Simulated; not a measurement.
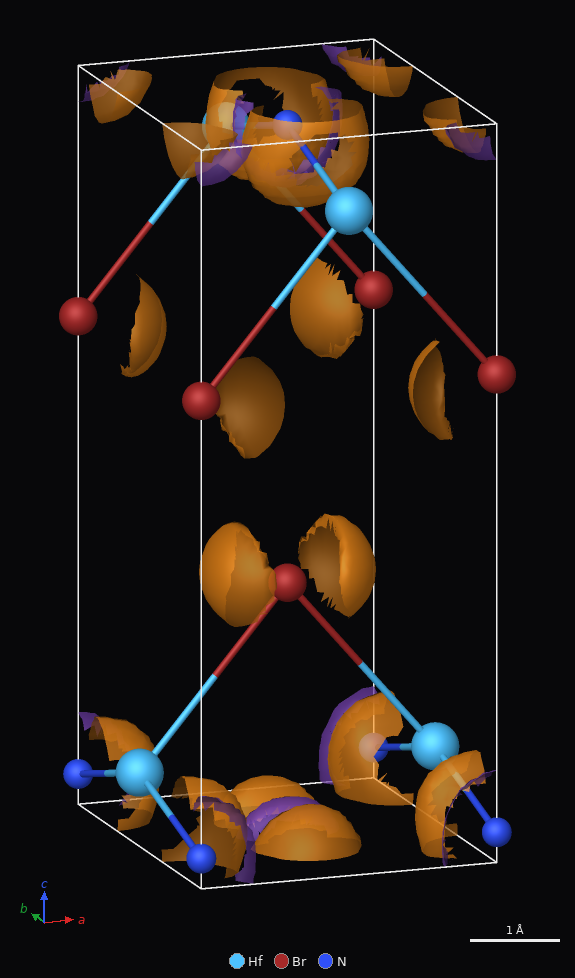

*HfBrN. Where the hole sits when 0.2 electron is taken from the 6-atom cell of the calculation (uniform compensating background, atoms fixed); the change of density for each carrier, counted positive where the carrier is: orange surfaces at +0.02 and purple ones at −0.02 1/Å³, in the conventional cell seen slightly off an axis (the regions close to the nuclei are left out). Cores are masked to 1.0 Å (Hf), 0.8 Å (Br) and 0.6 Å (N).*

Space group Pmmn; not relaxed (largest force 0.5 eV/Å).

All numbers below come from an electronic-structure code, DFT r2SCAN, scalar-relativistic, plane waves, PAW.

In a PAW calculation such maps are meaningful between the atoms, not at the nuclei.

Input file:

```
crystal:
  lattice:
    - [3.5609, 0.0, 0.0]
    - [0.0, 4.1165, 0.0]
    - [0.0, 0.0, 8.644]
  atoms:
    - { symbol: Hf, position: [0.0, 0.5, 0.1] }
    - { symbol: Hf, position: [0.5, 0.0, 0.9] }
    - { symbol: Br, position: [0.5, 0.5, 0.3393] }
    - { symbol: Br, position: [0.0, 0.0, 0.6607] }
    - { symbol: "N", position: [0.5, 0.5, 0.959] }
    - { symbol: "N", position: [0.0, 0.0, 0.041] }
total_charge: 0.2
basis:
  ecutwfc: 500
  fft_grid_basis: typed
kpoints:
  mp_grid: { grid: [8, 6, 4] }
hamiltonian:
  xc: r2scan
  pseudopotentials: { kind: paw }
scf:
  occupations: { method: gaussian, width: 0.05 }
output:
  forces: true
  stress: true
  eigenvalues: true
  bader: true
  write_density: true
  volumetric_format: npy
```

Run with:

```sh
dft run input.yaml --threads 2 --pin off --max-ram 4096MiB --backend cpu --events-out ev --progress --plain --runs-dir out
```

The picture shows the conventional cell (a = 3.56 Å, b = 4.12 Å, c = 8.64 Å, α = 90.00°, β = 90.00°, γ = 90.00°).

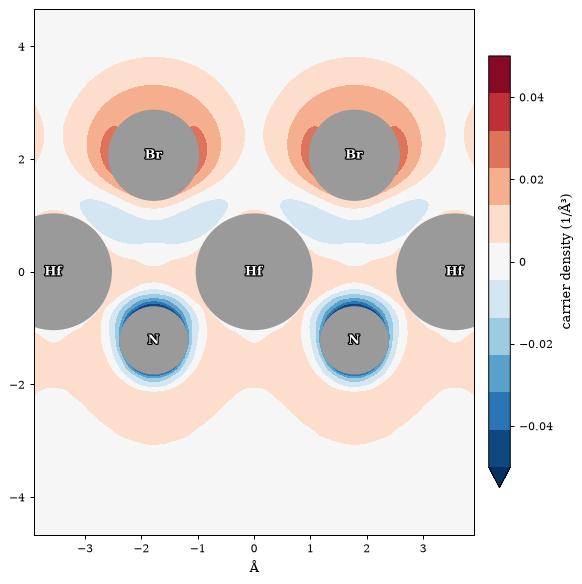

Also shown: a map on the (010) plane of the conventional cell, with grey discs over the atomic cores.

Q: Describe the change of density.

A: Summed over atomic cells sized by the Bader volumes, the hole divides as N about 40 %, Br about 40 % and Hf about 15 %; the most favoured element is N, which fills 25 % of the volume. Over the whole cell, outside the cores, it is densest at the edge of the masked core of N. Screening moves a further 0.1 e the other way for each carrier. These are shares of the net change, screening included; the states that take the carrier can be more concentrated.

Of two timed runs behind this (inputs of 6 atoms), the shorter took 95 s of wall time and the longer 97 s, on 2 threads of Arm Neoverse N1. The hosts were shared, and the program was a development build.
